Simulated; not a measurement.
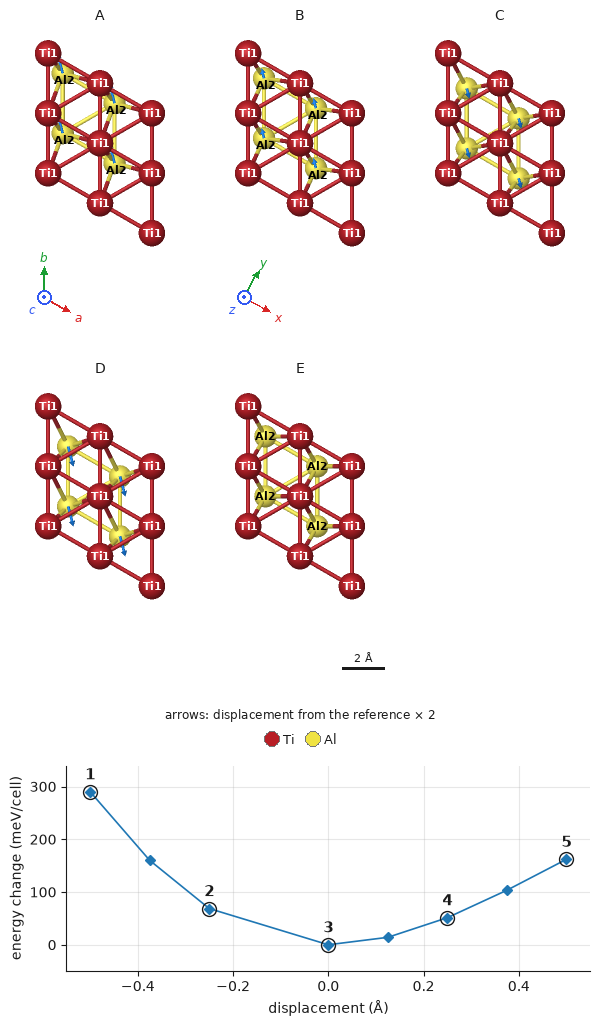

Energy scan for a crystal of TiAl (P-6m2), in which the whole Al sublattice is shifted rigidly, along Cartesian [1 -1 0], all else fixed. The frames are shuffled; the numbered points of the plot belong to them. The picture is a ball-and-stick view of the cell of the calculation, repeated 2 × 2 × 1 with one cell outlined, seen along the c axis. Blue arrows: displacements from the reference.

Level of theory: DFT PBEsol, scalar-relativistic, plane waves, PAW. Settings: plane-wave cutoff 420 eV; k-point mesh 18 × 18 × 10; occupations gaussian; smearing width 0.15 eV; no spin polarisation. Energies (free energies at the smearing named) are counted from the cell as listed in its source, which wasn't relaxed.

Q: Which frame belongs to which numbered point?

A: Point 1 is frame A (the displacement −0.50 Å, 290.1 meV/cell); 2 is frame B (the displacement −0.25 Å, 68.6 meV/cell); 3 is frame E (the displacement 0.00 Å, 0.0 meV/cell); 4 is frame C (the displacement 0.25 Å, 51.3 meV/cell); 5 is frame D (the displacement 0.50 Å, 162.0 meV/cell). Of the computed points the lowest is at the displacement 0.00 Å, 0.0 meV/cell. The end points stand at 290.1 meV/cell (−0.50 Å) and 162.0 meV/cell (0.50 Å). The curvature at zero is about 1.9 eV/Å² per cell. The well is lopsided: at ±0.500 Å the energy is 1.8 times higher on the negative side. At the highest point the shortest interatomic distance is 2.62 Å, against 2.87 Å in the reference. The distortion takes the space group from P-6m2 to Pm.

Run times: 8 of the runs behind this (PBEsol single point; inputs of 2 atoms) took 21 to 91 s of wall time each (median 66 s), on one thread of Intel Xeon at 2.5 GHz (Skylake/Cascade Lake). Launch command: `dft run input.yaml --threads 1 --pin off --max-ram 2560MiB --backend cpu --events-out ev --progress --plain --runs-dir out`. The hosts were shared with other jobs. The program was a development build.
